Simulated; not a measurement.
## Run report: MoS2, single-point calculation (part 1 of 2)

System: MoS2 (3 atoms in the cell).
Method: DFT r2SCAN+U, scalar-relativistic, plane waves, PAW, Ueff = 4 eV on Mo atom 1 d, spin-polarised.

The structure derives from an entry of the Crystallography Open Database. It belongs to a series of runs on one base structure; here: natural orbitals of the symmetric run, filled by rank. Figures and captions count atoms from 1; the log counts them from 0 in places.

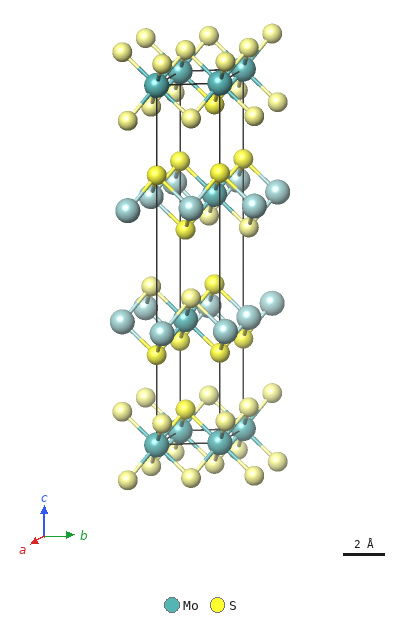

*The structure as given in the input (ball-and-stick view of the cell 3 times as large as that of the calculation, set on its symmetry axes, seen slightly off an axis; neighbours outside the cell are drawn fainter). An atom can appear more than once, as a periodic image.*

Near neighbours in the periodic cell (some may lie outside the picture): Mo has 6 S at 2.39 Å; S has 3 Mo at 2.39 Å.

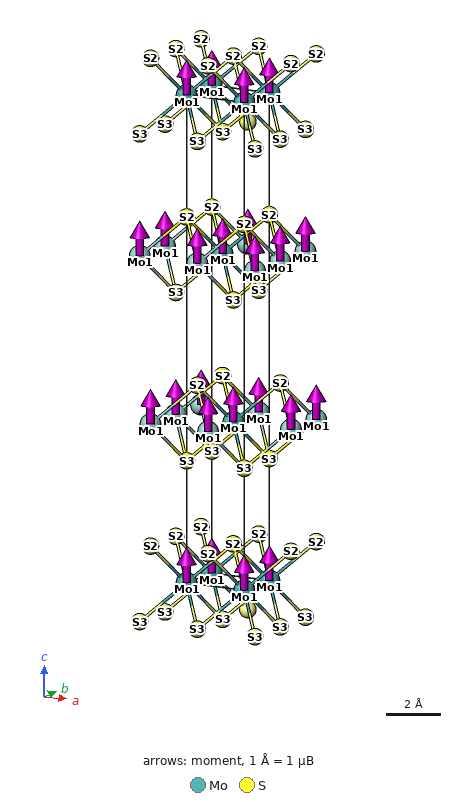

*Magnetic moments of the sites as pink arrows (ball-and-stick view of the cell 3 times as large as that of the calculation, set on its symmetry axes, seen slightly off an axis; neighbours outside the cell are drawn fainter; atoms are numbered from 1 in the order of the input); small moments hardly show. The run is collinear, so the axis drawn is arbitrary.*

Site moments: Mo1 (1.33 μB). They are counted near the atoms and needn't add up to the moment of the cell.

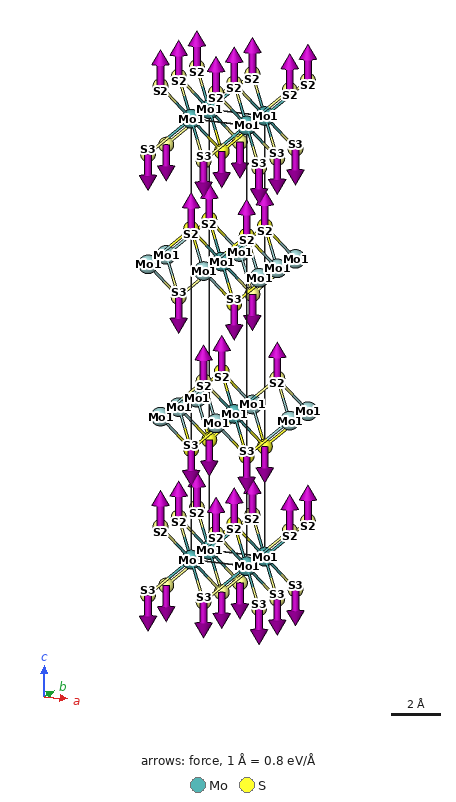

*Forces on the atoms as pink arrows (ball-and-stick view of the cell 3 times as large as that of the calculation, set on its symmetry axes, seen slightly off an axis; neighbours outside the cell are drawn fainter; atoms are numbered from 1 in the order of the input).*

The largest act on S2, S3 (1.23 eV/Å). The geometry is not a stationary point of this energy.

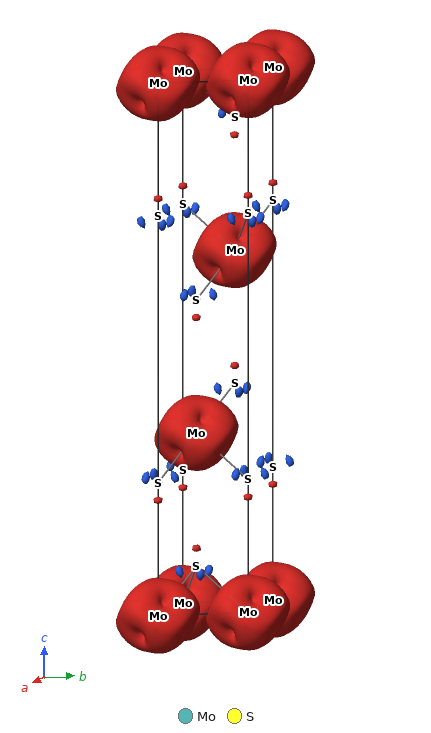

*Isosurfaces of the spin density at +0.04 (red) and −0.04 e/Å³ (blue), seen slightly off an axis. Sticks mark near contacts. The outline is the cell set on symmetry axes.*

The cell of the calculation (3 atoms) carries 1.7 μB net. The plotted fields are those of the smooth pseudo-waves, so they aren't physical inside the PAW spheres.

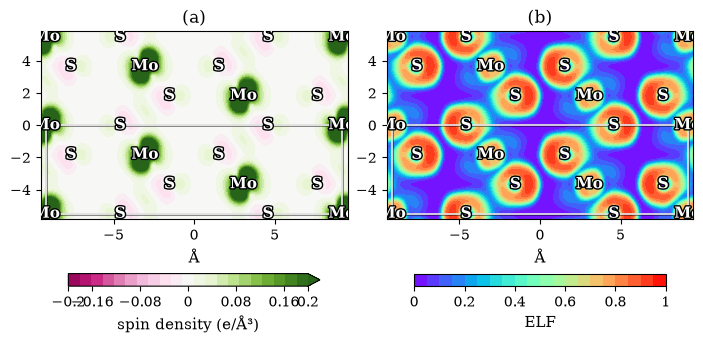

*(a) spin density (up minus down); (b) ELF on the (110) plane of the conventional cell.*

Atoms in the plane: Mo and S. Mo–S (2.39 Å): the ELF is about 0.40 at the midpoint. The strong features right at Mo lie inside the PAW spheres (semicore, d or f shells) and say nothing about bonding. The cell of the calculation (3 atoms) carries 1.7 μB net.

These pictures come from the run below.

**Input file**
```yaml
crystal:
  lattice:
    - [1.58550029, 0.91538902, 6.11499825]
    - [-1.58550029, 0.91538902, 6.11499825]
    - [0.0, -1.83077804, 6.11499825]
  atoms:
    - { symbol: Mo, position: [0.0, 0.0, 0.0], spin: 2.0 }
    - { symbol: S, position: [0.75, 0.75, 0.75] }
    - { symbol: S, position: [0.25, 0.25, 0.25] }
basis:
  ecutwfc: 500
  ecutrho_ratio: 4
kpoints:
  mp_grid: { grid: [7, 7, 7] }
hamiltonian:
  xc: r2scan
  hubbard:
    sites:
      - { site: 0, l: d, u_eff: 4.0, starting_ns: [{ spin: up, occupation_matrix: s0up }, { spin: down, occupation_matrix: s0down }] }
    occupation_matrices:
      s0up:
        matrix:
          - [0.02, 0.0, 0.0, 0.0, 0.0]
          - [0.0, 0.28117, 0.0, 0.0, 0.42415]
          - [0.0, 0.0, 0.28189, 0.42451, 0.0]
          - [0.0, 0.0, 0.42451, 0.70811, 0.0]
          - [0.0, 0.42415, 0.0, 0.0, 0.70883]
      s0down:
        matrix:
          - [0.02, 0.0, 0.0, 0.0, 0.0]
          - [0.0, 0.02, 0.0, 0.0, 0.0]
          - [0.0, 0.0, 0.02, 0.0, 0.0]
          - [0.0, 0.0, 0.0, 0.02, 0.0]
          - [0.0, 0.0, 0.0, 0.0, 0.02]
    ns_hold: { iters: 10 }
scf:
  occupations: { method: gaussian, width: 0.05 }
  lower_state_search: "off"
  max_iter: 150
output:
  forces: true
  stress: true
  eigenvalues: true
  populations: true
  hubbard: { sites: [{ site: 0, l: d }] }
  write_density: true
  write_potential: true
  elf: true
  volumetric_format: npy
magnetization:
  spin_polarized: true
```

Command:
```bash
dft run input.yaml --threads 4 --pin off --max-ram 6144MiB --backend cpu --events-out ev --progress --plain --runs-dir out
```

**Output**
```
Warning: crystal.symmetry: narrowed to the stabiliser of the occupation matrices — unitary ops 12 → 4; lowered by the specified shell (site 0, l: d); largest admitted image defect 2.2e-16, smallest excluded 5.4e-4 — at a rounding scale rather than a splitting's, so precision (not physics) most likely lowered the group: (i) a fixed point transcribed at too few decimals — re-emit the block at full precision (to 7 decimals or more, rounded to nearest) from a symmetrised source (a converged report's `n_mat` / `n_mat_spinor`) (of a frozen-density pass: in the run whose state it reads); (ii) an ideal-frame block (an integer orbital projector, an idealised texture) on a cell whose axes stand turned off the Cartesian frame, by the skew part of `crystal.lattice` components quoted to fewer than ~8 significant digits (a pasted vc-relax cell, a converted CIF) or by a rigid turn of the whole cell — no re-emission of the block helps: idealise the lattice (type its vectors, and each `position_ang` with them, on the ideal axes at full precision, or, with the positions in fractional coordinates, give it by lengths and angles where the standard orientation, in which the cell is then laid, is the block's frame; more digits alone cure only the first) (of a frozen-density pass: in the run whose state it reads); (iii) or the lowering is deliberate and this small, and then it is physics — the group the occupation matrices admit
basis.fft_grid_basis auto: the FFT boxes are laid along the combinations [[1, -1, 0], [0, 1, 0], [0, -1, 1]] of the cell's own vectors, 3.171, 6.383 and 3.171 Å long. The dense box has 24×48×24 points. Along the cell's own vectors, as sized, it would have 48×48×48, 4.00 times as many. Of the 12 symmetry operations that the crystal satisfies within crystal.symmetry.tolerance (time reversal apart; of a slab, those that keep its plane) the dense box along the cell's own vectors carries 12, and the one as laid loses 8 of those. basis.fft_grid_basis: typed keeps the cell's own vectors: state it where this run's energies or levels are differenced outside the engine with another run's, or held beside a run that keeps those vectors. Those combinations have planes normal to reciprocal vector 3, as the cell's own vectors have. Each planar average written beside output.write_density, output.write_potential has a row for each plane of the box: 24. The volumetric files lie along those combinations, not along the cell's own vectors: a cube or XSF file states them, and fields.json those of NumPy files.
Mo: projections on atomic orbitals take those of the free atom [Ar 3d10] 4s2 4p6 4d5 5s1, of charge +0.00 (hamiltonian.pseudopotentials.projection_atoms); the dataset's partial waves leave at most 6.0e-6 of an orbital's norm unspanned inside its sphere
S: projections on atomic orbitals take those of the free atom [Ne] 3s2 3p4, of charge +0.00 (hamiltonian.pseudopotentials.projection_atoms); the dataset's partial waves leave at most 1.6e-7 of an orbital's norm unspanned inside its sphere
Engine: dft, aarch64-unknown-linux-gnu
Pseudopotentials: kind: paw
Pseudopotential: Mo, paw, valence charge 14, recommended cutoff 500 eV (meta_gga), Mo.paw
Pseudopotential: S, paw, valence charge 6, recommended cutoff 500 eV (meta_gga), S.paw
Functional definition: r2SCAN
  parameter k0 = 0.174
  parameter k1 = 0.065
  parameter a1 = 4.9479
  exchange = r2scan_x(k0 = k0, k1 = k1, a1 = a1)
  correlation = r2scan_c
Crystal: 3 atoms, lattice volume = 53.250 Å³
Basis set: ecut = 500 eV, 1355 PW (Γ), FFT grids on a1−a2, a2, −a2+a3, exchange–correlation on 96×192×96 points (64 copies of the dense FFT grid, shifted against one another)
Bands: 18, of which v1, the nominal top of the filled ones, is band 13 counted from 1 (12 counted from 0)
Symmetry: 4 space group operations
k-points: 100 of 343
Non-local potential: Mo, projectors of the file, l = 0: 3, l = 1: 2, l = 2: 2, l = 3: 1
Non-local potential: S, projectors of the file, l = 0: 2, l = 1: 2, l = 2: 2
PAW form: soft (Blöchl's): semilocal exchange-correlation on the pseudo side does not see the compensation charge
PAW frozen core: Mo, regenerated for the run's functional (the file was generated under x = pbe(κ = 0.804, μ = 0.2195149727645171), c = pbe(β = 0.06672455060314922))
PAW frozen core: S, regenerated for the run's functional (the file was generated under x = pbe(κ = 0.804, μ = 0.2195149727645171), c = pbe(β = 0.06672455060314922))
PAW one-centre angular grid: Mo, 590 points (default); XC on 160 Gauss nodes
PAW one-centre angular grid: S, 302 points (default); XC on 160 Gauss nodes
Initial density: superposition of atomic densities (chi_scale 0.1, normalization cell)
Starting moments: Σ|m| = 2 μB on 1 of 3 sites
Initial wavefunctions: pseudopotential atomic-orbital guess
Functional: x = r2scan, c = r2scan; τ floored in thin density (d = 2e-4 eV/Å³)
```

The run behind this (3 atoms in its input) took 26 s on 4 threads of Arm Neoverse V1, with a peak memory of 0.7 GiB. The host was shared, and the program was a development build.
